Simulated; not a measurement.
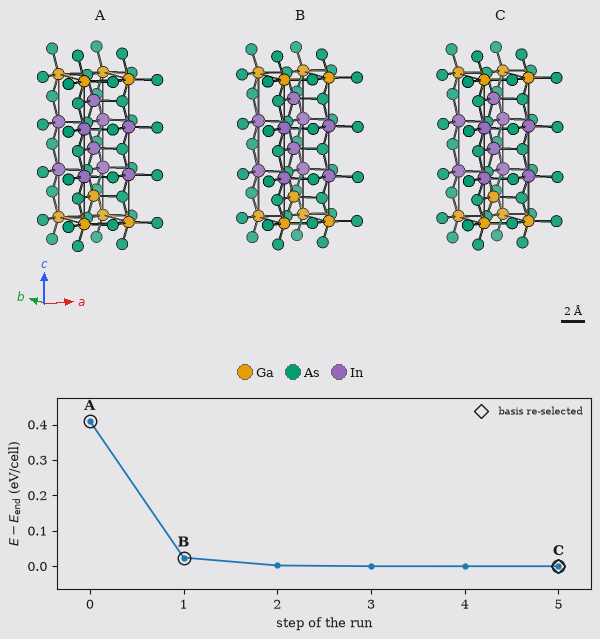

Frames of a relaxation of crystalline In$_{2}$GaAs$_{3}$ (set up in Pmn2_1), marked on the history of the run. Style: ball-and-stick. Shown: the cell of the calculation, slightly off an axis.

Case: superlattice of 2 and 4 planes along [1 1 0].

Computed with an electronic-structure code, DFT PBEsol, scalar-relativistic, plane waves, PAW.

Input
```yaml
crystal:
  lattice:
    - [-4.2034115033, 0.0, 0.0]
    - [0.0, -5.9445215562, 0.0]
    - [0.0, 0.0, 12.6102345099]
  atoms:
    - { symbol: Ga, position: [0.0, 0.0, 0.0] }
    - { symbol: As, position: [1.0, 0.25, 0.1666666667] }
    - { symbol: Ga, position: [0.5, 0.5, 0.1666666667] }
    - { symbol: As, position: [0.5, 0.75, 0.0] }
    - { symbol: In, position: [1.0, 0.0, 0.3333333333] }
    - { symbol: As, position: [1.0, 0.25, 0.5] }
    - { symbol: In, position: [0.5, 0.5, 0.5] }
    - { symbol: As, position: [0.5, 0.75, 0.3333333333] }
    - { symbol: In, position: [1.0, 0.0, 0.6666666667] }
    - { symbol: As, position: [1.0, 0.25, 0.8333333333] }
    - { symbol: In, position: [0.5, 0.5, 0.8333333333] }
    - { symbol: As, position: [0.5, 0.75, 0.6666666667] }
basis:
  ecutwfc: 420
kpoints:
  mp_grid: { grid: [8, 6, 4] }
hamiltonian:
  xc: pbesol
scf:
  occupations: { method: gaussian, width: 0.1 }
output:
  forces: true
  stress: true
  eigenvalues: true
  populations: true
relax:
  adjacent_minimum: "off"
  f_tol: 0.01
  max_steps: 45
  cell: { stress_tol: 0.05 }
```

Command:
```bash
dft run input.yaml --threads 2 --pin off --max-ram 5120MiB --backend cpu --events-out ev --progress --plain --runs-dir out
```

**What happens along the run?**

The largest moves relative to the cell, 0.19 Å, are those of As2 and As4. As4 goes along [0 2 1]. Largest moves by element: As 0.19 Å, In 0.15 Å, Ga 0.10 Å. The drawn cell changes at constant volume: a 4.203 → 4.197 Å (−0.2 %), b 5.945 → 5.934 Å (−0.2 %), c 12.610 → 12.653 Å (+0.3 %). Some distances before and after: Ga1–As10 2.574 → 2.455 Å, Ga1–As2 2.574 → 2.469 Å, As2–In5 2.574 → 2.644 Å, As2–Ga3 2.574 → 2.510 Å. Among the angles between lasting bonds that change: Ga3–As4–In11 109.5° → 102.2°, In7–As12–In11 109.5° → 114.9°, As8–In7–As12 109.5° → 114.5°. The space group stays Pmn2_1 (No. 31). The energy falls by 0.410 eV per cell of the calculation in 4 accepted moves (5 points after the start). The largest force component goes from 0.88 to 0.0053 eV/Å. Pressure: 0.71 GPa at the start and 0.00 GPa at the end. The SCF was repeated once at an unchanged geometry on a basis and grid sized afresh for the cell, which shifted the energy by less than 0.05 meV per cell of the calculation at most. Energy changes below include the shifts from bases selected anew. From step 0 to 1: As atoms move most (0.20 Å), volume +1.4 %, energy −0.386 eV per cell of the calculation. From step 1 to 5: Ga atoms move most (0.04 Å), volume −1.3 %, energy −24.4 meV per cell of the calculation.

The PBEsol cell relaxation behind this (12 atoms in its input) took 13 min on 2 threads of Arm Neoverse V1, with a peak memory of 1.5 GiB. The host was shared with other jobs. The program was a development build.
